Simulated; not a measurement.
## Band-structure calculation, with input and output: SrCu2Sb2 (part 1 of 2)

System: SrCu2Sb2 (P4/nmm, 10 atoms in the cell).
Method: DFT PBEsol, scalar-relativistic, plane waves, PAW, no spin polarisation.

The structure derives from a Materials Project entry. Figures and captions count atoms from 1; the log counts them from 0 in places.

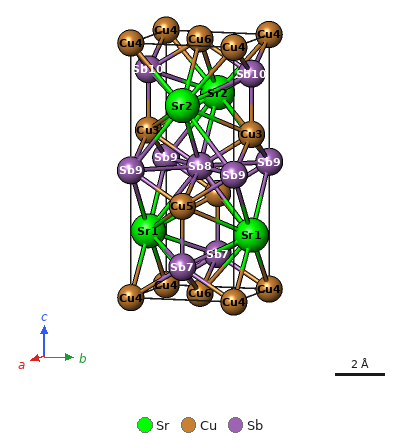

The structure as given in the input (ball-and-stick view of the cell of the calculation, seen slightly off an axis; atoms are numbered from 1 in the order of the input).

### Summary

- outcome: converged
- space group (tolerance 0.01 Å): P4/nmm (129)
- electrons treated: 156
- free energy: −58976.4133 eV
- Fermi energy: 12.045 eV
- gap on the k-point mesh: none (metallic)
- pressure: 0.00 GPa
- largest force (length of the vector): 0.002 eV/Å
- hardware: 4 threads of Intel Xeon @ 2.50GHz (Skylake/Cascade Lake), 189 GiB of memory available, shared host
- wall time: 3.6 min (CPU time 12 min)
- peak memory: 2 GiB

### The input
```yaml
crystal:
  lattice:
    - [4.5194946586, 0.0, 0.0]
    - [0.0, 4.5194946586, 0.0]
    - [0.0, 0.0, 10.6489029643]
  atoms:
    - { symbol: Sr, position: [0.5, 0.0, 0.237082892] }
    - { symbol: Sr, position: [0.0, 0.5, 0.762917108] }
    - { symbol: Cu, position: [0.5, 0.0, 0.6329667949] }
    - { symbol: Cu, position: [0.0, 0.0, 0.0] }
    - { symbol: Cu, position: [0.0, 0.5, 0.3670332051] }
    - { symbol: Cu, position: [0.5, 0.5, 0.0] }
    - { symbol: Sb, position: [0.0, 0.5, 0.1285308233] }
    - { symbol: Sb, position: [0.5, 0.5, 0.5] }
    - { symbol: Sb, position: [0.0, 0.0, 0.5] }
    - { symbol: Sb, position: [0.5, 0.0, 0.8714691767] }
basis:
  ecutwfc: 420
kpoints:
  mp_grid: { grid: [8, 8, 4] }
  band_path:
    path:
      - [[0.0, 0.0, 0.0], [0.0, 0.5, 0.0], [0.5, 0.5, 0.0], [0.0, 0.0, 0.0], [0.0, 0.0, 0.5], [0.0, 0.5, 0.5], [0.5, 0.5, 0.5], [0.0, 0.0, 0.5]]
      - [[0.0, 0.5, 0.0], [0.0, 0.5, 0.5]]
      - [[0.5, 0.5, 0.0], [0.5, 0.5, 0.5]]
    npoints: 14
hamiltonian:
  xc: pbesol
scf:
  occupations: { method: gaussian, width: 0.1 }
  n_extra_bands: 25
output:
  forces: true
  stress: true
  eigenvalues: true
  populations: true
  dos: { projected: true, de: 0.02, nscf_kmesh: { grid: [12, 12, 6] } }
  bader: true
  write_density: true
  write_potential: true
  elf: true
  volumetric_format: npy
```

Launched with:
```bash
dft run input.yaml --threads 4 --pin off --max-ram 10240MiB --backend cpu --events-out ev --progress --plain --runs-dir out
```

### The program's output
```
scf.n_extra_bands = 25 over 78 filled bands (N_el = 156.0): the run solves 103 bands
Engine: dft, x86_64-unknown-linux-gnu
Pseudopotentials: kind: paw
Pseudopotential: Sr, paw, valence charge 10, recommended cutoff 420 eV (normal), Sr.paw
Pseudopotential: Cu, paw, valence charge 19, recommended cutoff 420 eV (normal), Cu.paw
Pseudopotential: Sb, paw, valence charge 15, recommended cutoff 420 eV (normal), Sb.paw
Functional definition: PBEsol
  exchange = pbesol_x
  correlation = pbesol_c
Crystal: 10 atoms, lattice volume = 217.513 Å³
Basis set: ecut = 420 eV, 4275 PW (Γ), exchange–correlation on 64×64×144 points (8 copies of the dense FFT grid, shifted against one another)
Bands: 103, of which v1, the nominal top of the filled ones, is band 78 counted from 1 (77 counted from 0)
Symmetry: 16 space group operations
Space group: P4/nmm (ITA 129), of the structure as read, at distance tolerance 6.0e-5 Å
k-points: 45 of 256
Non-local potential: Sr, projectors of the file, l = 0: 3, l = 1: 2, l = 2: 2
Non-local potential: Cu, projectors of the file, l = 0: 3, l = 1: 2, l = 2: 3, l = 3: 1
Non-local potential: Sb, projectors of the file, l = 0: 2, l = 1: 2, l = 2: 2, l = 3: 2
PAW form: soft (Blöchl's): semilocal exchange-correlation on the pseudo side does not see the compensation charge
PAW frozen core: Sr, regenerated for the run's functional, and the local potential with it (the file was generated under x = pbe(κ = 0.804, μ = 0.2195149727645171), c = pbe(β = 0.06672455060314922))
PAW frozen core: Cu, regenerated for the run's functional, and the local potential with it (the file was generated under x = pbe(κ = 0.804, μ = 0.2195149727645171), c = pbe(β = 0.06672455060314922))
PAW frozen core: Sb, regenerated for the run's functional, and the local potential with it (the file was generated under x = pbe(κ = 0.804, μ = 0.2195149727645171), c = pbe(β = 0.06672455060314922))
PAW one-centre angular grid: Sr, 110 points (default); XC on 64 Gauss nodes
PAW one-centre angular grid: Cu, 590 points (default); XC on 64 Gauss nodes
PAW one-centre angular grid: Sb, 590 points (default); XC on 64 Gauss nodes
Initial density: superposition of atomic densities (neutral atoms: chi_scale 0, normalization atom), corrected by the library's trained network
Initial wavefunctions: pseudopotential atomic-orbital guess
Functional: x = pbesol(κ = 0.804, μ = 0.12345679012345678), c = pbesol(β = 0.046)
SCF iter   1: F=—  HF=-58976.434132 eV  |F-HF|=—  |Δ(HF+E_count)|=         —  Δρ=9.75e-3  dr2=1.29e-1  ethr=1.77e-3  ⟨swp⟩=8.0  Hψ=21223  notcnv=0  defer=307
preconditioner: auto → Kerker (q_TF=auto, 2.581 Å⁻¹)  [metal: Δε(μ)=0.033 eV  Ē_g=10.568 eV  σ=0.100 eV  W_gap=0.18  n_scr=56 (ndim 8)  ℏωp=22.5 eV  f_vac=0.000  D(μ)=3.37/eV (n_scr^D=16)]
SCF iter   2: F=—  HF=-58976.417206 eV  |F-HF|=—  |Δ(HF+E_count)|=   1.69e-2  Δρ=1.90e-3  dr2=1.65e-2  ethr=8.27e-5  ⟨swp⟩=2.0  Hψ=6951  notcnv=0  defer=458
SCF iter   3: F=—  HF=-58976.415038 eV  |F-HF|=—  |Δ(HF+E_count)|=   2.17e-3  Δρ=1.49e-3  dr2=1.03e-2  ethr=1.06e-5  ⟨swp⟩=1.1  Hψ=3815  notcnv=0  defer=458
SCF iter   4: F=—  HF=-58976.413251 eV  |F-HF|=—  |Δ(HF+E_count)|=   1.79e-3  Δρ=4.84e-4  dr2=1.24e-3  ethr=6.59e-6  ⟨swp⟩=2.0  Hψ=5040  notcnv=0  defer=458
SCF iter   5: F=—  HF=-58976.413147 eV  |F-HF|=—  |Δ(HF+E_count)|=   1.04e-4  Δρ=1.72e-4  dr2=2.66e-4  ethr=7.98e-7  ⟨swp⟩=2.0  Hψ=5006  notcnv=0  defer=458
SCF iter   6: F=—  HF=-58976.413108 eV  |F-HF|=—  |Δ(HF+E_count)|=   3.91e-5  Δρ=1.36e-4  dr2=3.49e-5  ethr=1.71e-7  ⟨swp⟩=2.0  Hψ=5249  notcnv=0  defer=458
SCF iter   7: F=—  HF=-58976.413285 eV  |F-HF|=—  |Δ(HF+E_count)|=   1.77e-4  Δρ=7.35e-5  dr2=1.48e-5  ethr=2.24e-8  ⟨swp⟩=2.0  Hψ=7193  notcnv=0  defer=459
SCF iter   8: F=—  HF=-58976.413282 eV  |F-HF|=—  |Δ(HF+E_count)|=   2.76e-6  Δρ=1.62e-5  dr2=9.36e-7  ethr=9.52e-9  ⟨swp⟩=2.0  Hψ=5747  notcnv=0  defer=459
SCF iter   9: F=—  HF=-58976.413282 eV  |F-HF|=—  |Δ(HF+E_count)|=   8.52e-8  Δρ=4.77e-6  dr2=1.17e-7  ethr=6.00e-10  ⟨swp⟩=2.0  Hψ=6066  notcnv=0  defer=459
SCF iter  10: F=-58976.413282 eV  HF=-58976.413282 eV  |F-HF|=2.55e-8  |Δ(HF+E_count)|=   6.57e-9  Δρ=2.14e-6  dr2=2.20e-8  ethr=6.41e-11  ⟨swp⟩=15.8  Hψ=37453  notcnv=0
SCF 1 converged in 10 iterations: F = -58976.413282 eV  dr2 = 2.20e-8
  greatest PAW one-centre occupation: 1.000 electrons in one spin orbital (limit 2), on the Cu atom at site 5 (counted from 0), in its partial waves of l = 0
```

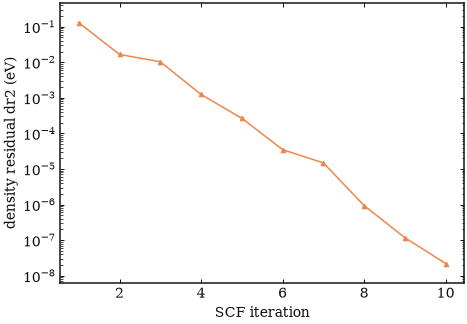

Convergence of the self-consistent field: density residual dr2 against the SCF iteration. The residual falls at every step.

```
NSCF: frozen V_eff on 129 k-points
NSCF: frozen V_eff on 112 k-points
SCF converged after 10 iterations
Free energy (F): -58976.413282 eV
Harris-Foulkes:  -58976.413282 eV  (|F-HF|=2.55e-8)
Internal energy: -58976.396414 eV  (E = F + TS)
E sigma→0 (E₀):  -58976.404848 eV
Entropy (-TS):   -0.016867 eV (-1.687 meV/atom)
Fermi energy:    12.044862 eV
--- Per-component energies (eV) ---
  E_band       = -2469.444222
  E_kinetic    = 2530.090846
  E_local      = -29300.504936  (includes V_loc(G=0)·N_el)
  E_nonlocal   = 3447.887102
  E_hartree    = 12960.485416
  E_xc         = -1251.883300
  E_vxc        = -1174.763284  (∫ρ·V_xc dr)
  E_paw        = -29812.424521  (= ΣΔE_a)
  E_vpaw       = -3893.108766  (= ΣTr[D̂ρ^β])
  E_aug_tail   = 0.001052  (compensation charges beyond the density's cutoff)
  E_ewald      = -17552.469004
  E_core_change = 2.420932  (= ΣΔE_core)
  E_smearing   = -0.016867  (= −TS)
  E_closure    = 0.000000  (closes the sum)
  Σ components = -58976.413282   (vs F -58976.413282, Δ=0.00e0)
--- Forces (eV/Å), atoms counted from 1 ---
  atom   1  Sr     0.00000000     0.00000000     0.00109943
  atom   2  Sr     0.00000000     0.00000000    -0.00109943
  atom   3  Cu     0.00000000     0.00000000     0.00122635
  atom   4  Cu     0.00000000     0.00000000     0.00000000
  atom   5  Cu     0.00000000     0.00000000    -0.00122635
  atom   6  Cu     0.00000000     0.00000000     0.00000000
  atom   7  Sb     0.00000000     0.00000000     0.00243342
  atom   8  Sb     0.00000000     0.00000000     0.00000000
  atom   9  Sb     0.00000000     0.00000000    -0.00000000
  atom  10  Sb     0.00000000     0.00000000    -0.00243342
  max |Σ_I F_I| component: 1.73e-18 eV/Å
--- Stress (GPa, compression-positive) ---
        0.007175       0.000000       0.000000
        0.000000       0.007175       0.000000
        0.000000       0.000000      -0.023148
  P = ⅓ Tr σ = -0.0029 GPa (-0.029 kbar)
--- Band table (eV; the first three rows and the last of 45) ---
  k-point 0: bands = ["-100.6866", "-100.6866", "-100.3202", "-100.3199", "-58.2335", "-58.2335", "-58.2086", "-58.2086", "-58.2086", "-58.2086", "-57.8718", "-57.8713", "-57.8492", "-57.8492", "-57.8461", "-57.8461", "-23.3062", "-23.3060", "-17.1164", "-17.0727", "-16.9903", "-16.9564", "-16.9564", "-16.9346", "-16.9232", "-16.9195", "-16.9195", "-16.8625", "-16.4927", "-16.4907", "-16.4898", "-16.4895", "-16.4895", "-16.4874", "-16.4851", "-16.4851", "-16.4823", "-16.4790", "-5.4600", "-5.4248", "-5.3464", "-5.3464", "-5.3443", "-5.3443", "-0.1086", "1.3708", "2.4400", "4.6169", "6.4967", "7.0473", "7.1776", "7.1776", "7.9347", "8.1817", "8.2944", "8.2944", "8.6762", "8.6762", "8.6858", "8.7381", "8.7590", "8.8007", "8.8007", "8.8231", "9.1568", "9.2083", "9.3622", "9.5077", "9.5422", "9.6410", "9.6410", "9.6679", "10.1210", "10.1210", "12.1322", "12.2116", "12.3289", "12.4723", "12.4723", "12.6307", "13.8422", "14.1942", "14.2418", "14.2418", "14.3766", "14.7129", "14.7129", "15.6292", "15.9320", "15.9765", "16.3612", "16.4019", "16.5418", "16.5418", "16.8450", "17.8339", "17.8339", "17.9112", "17.9112", "18.2207", "19.1527", "19.5739", "19.6847"]
  k-point 1: bands = ["-100.6866", "-100.6866", "-100.3202", "-100.3199", "-58.2335", "-58.2335", "-58.2086", "-58.2086", "-58.2086", "-58.2086", "-57.8718", "-57.8713", "-57.8492", "-57.8492", "-57.8461", "-57.8461", "-23.3062", "-23.3061", "-17.1164", "-17.0727", "-16.9903", "-16.9564", "-16.9564", "-16.9346", "-16.9232", "-16.9195", "-16.9195", "-16.8625", "-16.4927", "-16.4906", "-16.4898", "-16.4895", "-16.4895", "-16.4874", "-16.4851", "-16.4851", "-16.4823", "-16.4790", "-5.4549", "-5.4300", "-5.3461", "-5.3461", "-5.3446", "-5.3446", "-0.0972", "1.3221", "2.4957", "4.6170", "6.3021", "7.1776", "7.1776", "7.2815", "7.8791", "8.1766", "8.3167", "8.3167", "8.5835", "8.5835", "8.6866", "8.7417", "8.7572", "8.8241", "8.8835", "8.8835", "9.0818", "9.1639", "9.3623", "9.5404", "9.6567", "9.6567", "9.6679", "9.8649", "10.0694", "10.0694", "11.6706", "11.9585", "12.5530", "12.5955", "12.5955", "12.6651", "13.8560", "13.9513", "14.0325", "14.0325", "14.5157", "14.7464", "14.7464", "15.9346", "15.9734", "16.2327", "16.2592", "16.5006", "16.5006", "16.5979", "17.3312", "17.7769", "17.7769", "18.0419", "18.4999", "18.4999", "19.0964", "19.1197", "19.1668"]
```
